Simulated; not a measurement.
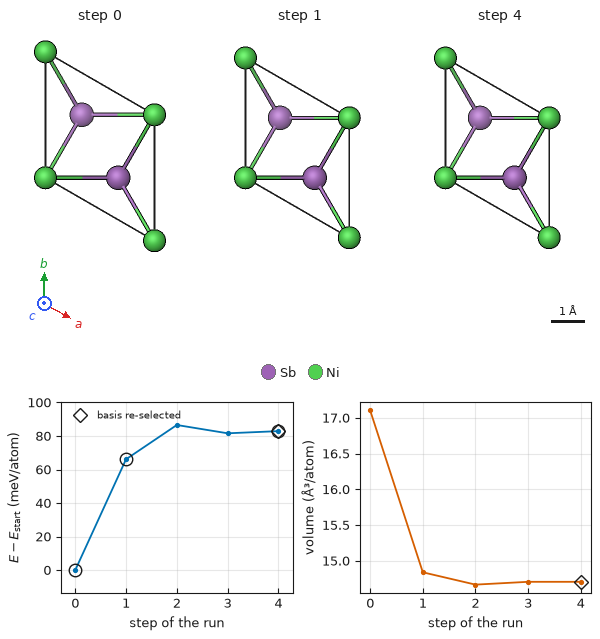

Frames of a relaxation of solid NiSb (set up in P6_3/mmc), marked on the history of the run. A ball-and-stick model of the cell of the calculation, seen along the c axis.

The run lets cell and atoms move.

All numbers below come from Kohn-Sham DFT of a periodic cell, LDA, built-in PAW.

Input
```yaml
crystal:
  lattice:
    - [3.928, 0.0, 0.0]
    - [-1.964, 3.4017477861, 0.0]
    - [0.0, 0.0, 5.12]
  atoms:
    - { symbol: Sb, position: [0.6666666667, 0.3333333333, 0.75] }
    - { symbol: Sb, position: [0.3333333333, 0.6666666667, 0.25] }
    - { symbol: Ni, position: [0.0, 0.0, 0.5], spin: 1.0 }
    - { symbol: Ni, position: [0.0, 0.0, 0.0], spin: 1.0 }
hamiltonian:
  xc: lda
  pseudopotentials: { kind: paw }
magnetization:
  spin_polarized: true
kpoints:
  mp_grid: { grid: [6, 6, 4] }
scf:
  occupations: { method: fermi_dirac, width: 0.05 }
output:
  forces: true
  stress: true
  eigenvalues: true
relax:
  f_tol: 0.01
  max_steps: 40
  cell: { stress_tol: 0.05, p_target: 20.0 }
```

Launched with:
```bash
dft run input.yaml --threads 2 --pin off --max-ram 5632MiB --backend cpu --events-out ev --progress --plain --runs-dir out
```

> Describe the path.

Over 3 accepted moves (4 points after the start) the energy rises by 82.9 meV per atom. With the target pressure of 20 GPa, the enthalpy E + pV changes by −216 meV per atom. All forces vanish by symmetry, so only the cell relaxes. The pressure goes from −5.26 to 19.99 GPa. The SCF was repeated once at an unchanged geometry on a basis and grid sized afresh for the cell, which shifted the energy by 1.3 meV per atom at most. The atoms keep their places relative to the cell (all moves are under 0.005 Å). The volume changes by −14.0 %, with a = b 3.928 → 3.735 Å (−4.9 %), c 5.120 → 4.869 Å (−4.9 %). Among the contacts that change: Ni–Sb 2.604 → 2.476 Å, Ni–Ni 2.560 → 2.435 Å. The space group stays P6_3/mmc (No. 194). The program noted that the starting moments weren't kept. Cost: 19 s on 2 threads of Arm Neoverse V2, with other jobs on the host, peak memory 0.42 GiB. From step 0 to 1: volume −13.2 %, energy +66.1 meV per atom. From step 1 to 4: volume −0.9 %, energy +16.8 meV per atom.
